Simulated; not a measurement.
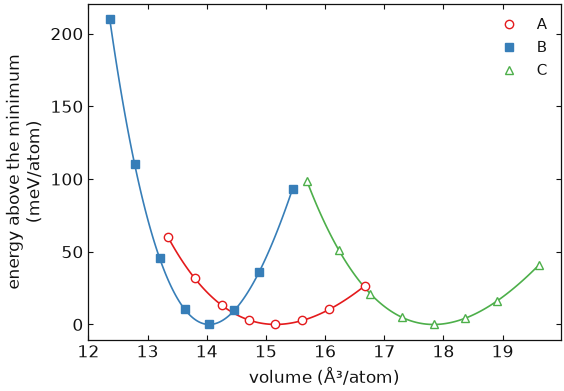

The plot gives the computed energy above the minimum against volume, with one curve for each element, for Ag, Rh and Zn (all in space group Fm-3m (No. 225)). The labels are replaced by letters.

Computed with an electronic-structure code: third-order Birch-Murnaghan fit to density functional energies at scaled volumes of the given relaxed cell, shape and atoms relaxed at each volume (as far as symmetry leaves them free); energies count from the fitted minimum; plane waves with PAW datasets, Γ-centred k mesh. Level: PBE, no spin polarisation.

wave cutoff 420 eV; k mesh 18×18×18; occupations Gaussian; smearing width 0.1 eV.

### Which letter stands for which compound?

A: Zn; B: Rh; C: Ag.

Cost: 24 of the runs behind this needed 1 to 13 s of wall time each (median 2.3 s), on 1 to 4 threads of various Arm Neoverse and Intel Xeon processors. The hosts were shared with other jobs. The program was a development build.
